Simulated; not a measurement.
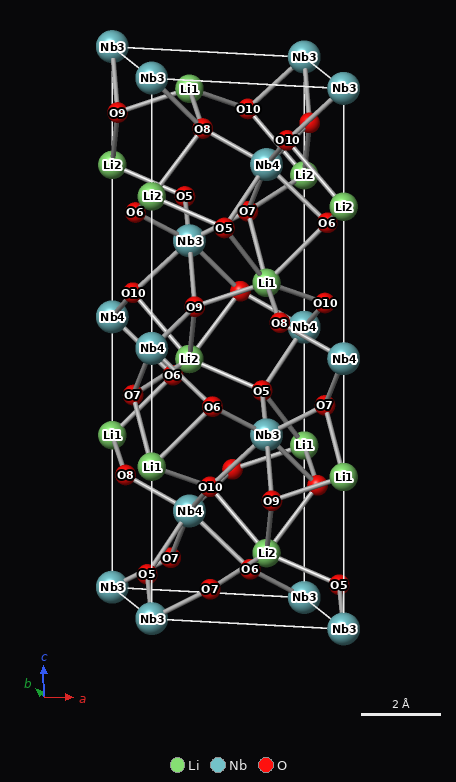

**Figure 1.** The structure (ball-and-stick view of the cell 3 times as large as that of the calculation, set on its symmetry axes, seen slightly off an axis; atoms are numbered from 1 in the order of the input). Near neighbours in the crystal (not all of them lie inside the picture): Li has 6 O at 2.08 to 2.27 Å; Nb has 6 O at 1.88 to 2.16 Å; O has 2 Li at 2.08 to 2.27 Å and 2 Nb at 1.88 to 2.16 Å.

**LiNbO3: band-structure calculation (part 1 of 2)**

- system: LiNbO3 (10 atoms in the cell)
- method: DFT PBE, spin-orbit coupling, plane waves, PAW

The structure derives from an entry of the Crystallography Open Database. Figures and captions count atoms from 1; the log counts them from 0 in places.

The program's output
```
Engine: dft, aarch64-unknown-linux-gnu
Pseudopotentials: kind: paw_fr
Pseudopotential: Li, paw_fr, valence charge 3, recommended cutoff 420 eV (normal), Li.paw#standard-fr
Pseudopotential: Nb, paw_fr, valence charge 13, recommended cutoff 420 eV (normal), Nb.paw#standard-fr
Pseudopotential: O, paw_fr, valence charge 6, recommended cutoff 420 eV (normal), O.paw#standard-fr
Functional definition: PBE
  parameter kappa = 0.804
  parameter beta = 0.06672455060314922
  exchange = pbe_x(kappa = kappa, mu = beta*pi^2/3)
  correlation = pbe_c(beta = beta)
non-collinear run that drives no moment, with spin-orbit: no starting moment large enough to seed its density (crystal.atoms[].spin), no starting occupations that ask for one, no magnetisation constraint and no magnetic field, so the semilocal B_xc is pinned to zero
Crystal: 10 atoms, lattice volume = 108.953 Å³
Basis set: ecut = 420 eV, 2139 PW (Γ), exchange–correlation on 80×80×80 points (8 copies of the dense FFT grid, shifted against one another)
Bands: 88, of which v1, the nominal top of the filled ones, is band 68 counted from 1 (67 counted from 0)
Symmetry: 6 space group operations + 6 with time reversal
Magnetic group: BNS 161.70 (UNI 1300), of the structure as read, at distance tolerance 4.8e-5 Å
k-points: 32 of 216 (time reversal used)
Projection manifold: j_resolved (fully-relativistic pseudo-atomic orbitals)
Non-local potential: Li, projectors of the file, l = 0: 3, l = 1: 4, l = 2: 2
Non-local potential: Nb, projectors of the file, l = 0: 3, l = 1: 4, l = 2: 4, l = 3: 2
Non-local potential: O, projectors of the file, l = 0: 2, l = 1: 4, l = 2: 2
PAW form: soft (Blöchl's): semilocal exchange-correlation on the pseudo side does not see the compensation charge
PAW one-centre angular grid: Li, 110 points (default); XC on 64 Gauss nodes
PAW one-centre angular grid: Nb, 590 points (default); XC on 64 Gauss nodes
PAW one-centre angular grid: O, 110 points (default); XC on 64 Gauss nodes
Initial density: superposition of atomic densities (chi_scale 0.1, normalization cell, long waves kept (reshape's long-wave potential 0.00 eV rms))
Initial wavefunctions: pseudopotential atomic-orbital guess
Functional: x = pbe(κ = 0.804, μ = 0.2195149727645171), c = pbe(β = 0.06672455060314922)
SCF iter   1: F=—  HF=-12933.312569 eV  |F-HF|=—  |Δ(HF+E_count)|=         —  Δρ=9.12e-2  dr2=9.72e0  dr2_m=0.00e0 (ungated)  ethr=3.10e-3  |M|=0.00e0 ∫|m|=0.00e0 μB  |m|>n=0.0e0 m-floor=0.0e0 τ_xc=0.0e0  β_m=0.30  ⟨swp⟩=6.0  Hψ=12685  notcnv=0  defer=29
preconditioner: auto → Resta (q_TF=auto, 2.522 Å⁻¹)  ε∞=4.9  [insulator: Δε(μ)=4.904 eV  Ē_g=12.469 eV  σ=0.020 eV  W_gap=1.00  n_scr=26 (ndim 8)  ℏωp=24.6 eV  f_vac=0.000  D(μ)=0.00/eV (n_scr^D=0)  ε∞_Penn≈4.9]
spin=Noncollinear: Resta preconditioning applied to the charge; magnetization (m_x, m_y, m_z) channels mix plain (no charge-response kernel on spin).
SCF iter   2: F=—  HF=-12931.619364 eV  |F-HF|=—  |Δ(HF+E_count)|=    1.69e0  Δρ=4.60e-2  dr2=1.72e0  dr2_m=0.00e0 (ungated)  ethr=3.10e-3  |M|=0.00e0 ∫|m|=0.00e0 μB  |m|>n=0.0e0 m-floor=0.0e0 τ_xc=0.0e0  β_m=0.39  ⟨swp⟩=2.2  Hψ=4670  notcnv=0  defer=466
SCF iter   3: F=—  HF=-12931.463843 eV  |F-HF|=—  |Δ(HF+E_count)|=   1.56e-1  Δρ=2.57e-2  dr2=3.48e-1  dr2_m=0.00e0 (ungated)  ethr=2.53e-3  |M|=0.00e0 ∫|m|=0.00e0 μB  |m|>n=0.0e0 m-floor=0.0e0 τ_xc=0.0e0  β_m=0.66  ⟨swp⟩=2.0  Hψ=3676  notcnv=0  defer=466
SCF iter   4: F=—  HF=-12931.486788 eV  |F-HF|=—  |Δ(HF+E_count)|=   2.29e-2  Δρ=3.87e-3  dr2=2.13e-2  dr2_m=0.00e0 (ungated)  ethr=5.12e-4  |M|=0.00e0 ∫|m|=0.00e0 μB  |m|>n=0.0e0 m-floor=0.0e0 τ_xc=0.0e0  β_m=0.78  ⟨swp⟩=3.0  Hψ=4700  notcnv=0  defer=466
SCF iter   5: F=—  HF=-12931.489499 eV  |F-HF|=—  |Δ(HF+E_count)|=   2.71e-3  Δρ=1.16e-3  dr2=1.99e-3  dr2_m=0.00e0 (ungated)  ethr=3.13e-5  |M|=0.00e0 ∫|m|=0.00e0 μB  |m|>n=0.0e0 m-floor=0.0e0 τ_xc=0.0e0  β_m=0.89  ⟨swp⟩=2.0  Hψ=3676  notcnv=0  defer=466
SCF iter   6: F=—  HF=-12931.490633 eV  |F-HF|=—  |Δ(HF+E_count)|=   1.13e-3  Δρ=4.64e-4  dr2=3.71e-4  dr2_m=0.00e0 (ungated)  ethr=2.93e-6  |M|=0.00e0 ∫|m|=0.00e0 μB  |m|>n=0.0e0 m-floor=0.0e0 τ_xc=0.0e0  β_m=0.94  ⟨swp⟩=2.1  Hψ=3350  notcnv=0  defer=466
SCF iter   7: F=—  HF=-12931.490675 eV  |F-HF|=—  |Δ(HF+E_count)|=   4.24e-5  Δρ=4.60e-5  dr2=2.87e-6  dr2_m=0.00e0 (ungated)  ethr=5.45e-7  |M|=0.00e0 ∫|m|=0.00e0 μB  |m|>n=0.0e0 m-floor=0.0e0 τ_xc=0.0e0  β_m=0.97  ⟨swp⟩=2.0  Hψ=3351  notcnv=0  defer=466
SCF iter   8: F=—  HF=-12931.490676 eV  |F-HF|=—  |Δ(HF+E_count)|=   7.03e-7  Δρ=1.33e-5  dr2=2.45e-7  dr2_m=0.00e0 (ungated)  ethr=4.22e-9  |M|=0.00e0 ∫|m|=0.00e0 μB  |m|>n=0.0e0 m-floor=0.0e0 τ_xc=0.0e0  β_m=0.99  ⟨swp⟩=2.0  Hψ=4352  notcnv=0  defer=466
SCF iter   9: F=-12931.490676 eV  HF=-12931.490676 eV  |F-HF|=1.64e-9  |Δ(HF+E_count)|=   1.86e-7  Δρ=2.61e-6  dr2=7.35e-9  dr2_m=0.00e0 (ungated)  ethr=1.47e-10  |M|=0.00e0 ∫|m|=0.00e0 μB  |m|>n=0.0e0 m-floor=0.0e0 τ_xc=0.0e0  ⟨swp⟩=14.7  Hψ=20046  notcnv=0
SCF 1 converged in 9 iterations: F = -12931.490676 eV  dr2 = 7.35e-9
  greatest PAW one-centre occupation: 1.000 electrons in one spin orbital (limit 2), on the Li atom at site 1 (counted from 0), in its partial waves of l = 0
NSCF: frozen V_eff on 73 k-points
SCF converged after 9 iterations
Magnetization: |M| = 0.0000 μB,  M = (+0.0000, +0.0000, +0.0000) μB
Absolute magnetization: 0.0000 μB (∫|m|)
  site 0: m = (+0.0000, +0.0000, +0.0000) μB, |m| = 0.0000 μB  (R = 0.86 Å)
  site 1: m = (+0.0000, +0.0000, +0.0000) μB, |m| = 0.0000 μB  (R = 0.86 Å)
  site 2: m = (+0.0000, +0.0000, +0.0000) μB, |m| = 0.0000 μB  (R = 0.78 Å)
  site 3: m = (+0.0000, +0.0000, +0.0000) μB, |m| = 0.0000 μB  (R = 0.78 Å)
  site 4: m = (+0.0000, +0.0000, +0.0000) μB, |m| = 0.0000 μB  (R = 0.78 Å)
  site 5: m = (+0.0000, +0.0000, +0.0000) μB, |m| = 0.0000 μB  (R = 0.78 Å)
  site 6: m = (+0.0000, +0.0000, +0.0000) μB, |m| = 0.0000 μB  (R = 0.78 Å)
  site 7: m = (+0.0000, +0.0000, +0.0000) μB, |m| = 0.0000 μB  (R = 0.78 Å)
  site 8: m = (+0.0000, +0.0000, +0.0000) μB, |m| = 0.0000 μB  (R = 0.78 Å)
  site 9: m = (+0.0000, +0.0000, +0.0000) μB, |m| = 0.0000 μB  (R = 0.78 Å)
Free energy (F): -12931.490676 eV
Harris-Foulkes:  -12931.490676 eV  (|F-HF|=1.64e-9)
Internal energy: -12931.490676 eV  (E = F + TS)
E sigma→0 (E₀):  -12931.490676 eV
Fermi energy:    8.707919 eV
--- Per-component energies (eV) ---
  E_band       = -544.235892
  E_kinetic    = 1882.814460
  E_local      = -4345.124877  (includes V_loc(G=0)·N_el)
  E_nonlocal   = 449.920593
  E_hartree    = 1469.539807
  E_xc         = -816.933010
  E_vxc        = -1020.275723  (∫ρ·V_xc dr)
  E_paw        = -7135.589532  (= ΣΔE_a)
  E_vpaw       = -450.664049  (= ΣTr[D̂ρ^β])
  E_aug_tail   = 0.014749  (compensation charges beyond the density's cutoff)
  E_ewald      = -4436.132864
  E_smearing   = -0.000000  (= −TS)
  E_closure    = 0.000000  (closes the sum)
  Σ components = -12931.490676   (vs F -12931.490676, Δ=0.00e0)
--- Forces (eV/Å), atoms counted from 1 ---
  atom   1  Li     0.00000000     0.00000000     0.00153156
  atom   2  Li    -0.00000000     0.00000000     0.00153156
  atom   3  Nb    -0.00000000     0.00000000     0.00043711
  atom   4  Nb     0.00000000     0.00000000     0.00043711
  atom   5  O      0.00329573    -0.00082002    -0.00065562
  atom   6  O     -0.00093771     0.00326419    -0.00065562
  atom   7  O     -0.00235802    -0.00244418    -0.00065562
  atom   8  O      0.00235802    -0.00244418    -0.00065562
  atom   9  O     -0.00329573    -0.00082002    -0.00065562
  atom  10  O      0.00093771     0.00326419    -0.00065562
  max |Σ_I F_I| component: 3.62e-6 eV/Å
--- Stress (GPa, compression-positive) ---
       -0.017388       0.000000      -0.000000
        0.000000      -0.017388      -0.000000
        0.000000      -0.000000      -0.018194
  P = ⅓ Tr σ = -0.0177 GPa (-0.177 kbar)
--- Band table (eV; the first three rows and the last of 32) ---
  k-point 0: bands = ["-47.2365", "-47.2365", "-47.2234", "-47.2234", "-35.7122", "-35.7122", "-35.7100", "-35.7100", "-24.9114", "-24.9114", "-24.7959", "-24.7959", "-22.9067", "-22.9067", "-22.8448", "-22.8448", "-22.7471", "-22.7471", "-22.6698", "-22.6698", "-9.9297", "-9.9297", "-9.2826", "-9.2826", "-9.2650", "-9.2650", "-8.4828", "-8.4828", "-8.2819", "-8.2819", "-8.1948", "-8.1948", "2.6327", "2.6327", "2.6429", "2.6429", "2.8221", "2.8221", "2.8920", "2.8920", "2.9132", "2.9132", "3.7462", "3.7462", "4.8144", "4.8144", "4.9357", "4.9357", "5.0046", "5.0046", "5.7429", "5.7429", "6.0118", "6.0118", "6.0136", "6.0136", "6.2264", "6.2264", "6.2313", "6.2313", "6.2370", "6.2370", "6.4335", "6.4335", "6.9202", "6.9202", "6.9367", "6.9367", "10.4993", "10.4993", "10.5254", "10.5254", "10.9790", "10.9790", "11.9731", "11.9731", "12.0288", "12.0288", "12.1718", "12.1718", "14.0733", "14.0733", "14.3963", "14.3963", "14.4174", "14.4174", "16.6465", "16.6465"]
  k-point 1: bands = ["-47.2356", "-47.2356", "-47.2242", "-47.2242", "-35.7121", "-35.7121", "-35.7101", "-35.7101", "-24.9071", "-24.9010", "-24.8068", "-24.8012", "-22.8973", "-22.8972", "-22.8379", "-22.8287", "-22.7590", "-22.7589", "-22.6862", "-22.6775", "-9.8301", "-9.8234", "-9.2368", "-9.2211", "-9.2067", "-9.2059", "-8.5782", "-8.5122", "-8.4012", "-8.3434", "-8.2912", "-8.2869", "2.5570", "2.5716", "2.6548", "2.6662", "2.9803", "2.9819", "3.1037", "3.1345", "3.1653", "3.1815", "3.8188", "3.8203", "4.5252", "4.5361", "4.6675", "4.6696", "4.7665", "4.7674", "5.6828", "5.7069", "5.7800", "5.7951", "6.0764", "6.0953", "6.1106", "6.1196", "6.4071", "6.4118", "6.4193", "6.4231", "6.4992", "6.5009", "6.8009", "6.8015", "6.8430", "6.8495", "10.5081", "10.5389", "10.5895", "10.5959", "10.9407", "10.9900", "11.8501", "11.9347", "12.1089", "12.1116", "12.1781", "12.2164", "14.3685", "14.3749", "14.3947", "14.3959", "14.5255", "14.5367", "16.5525", "16.5704"]
```

Timing: the PBE single point with spin-orbit coupling behind this (10 atoms in its input) needed 67 s of wall time on 4 threads of Arm Neoverse V2, with a peak memory of 1.5 GiB. Command: `dft run input.yaml --threads 4 --pin off --max-ram 10240MiB --backend cpu --events-out ev --progress --plain --runs-dir out`. The host was shared with other jobs. The program was a development build.
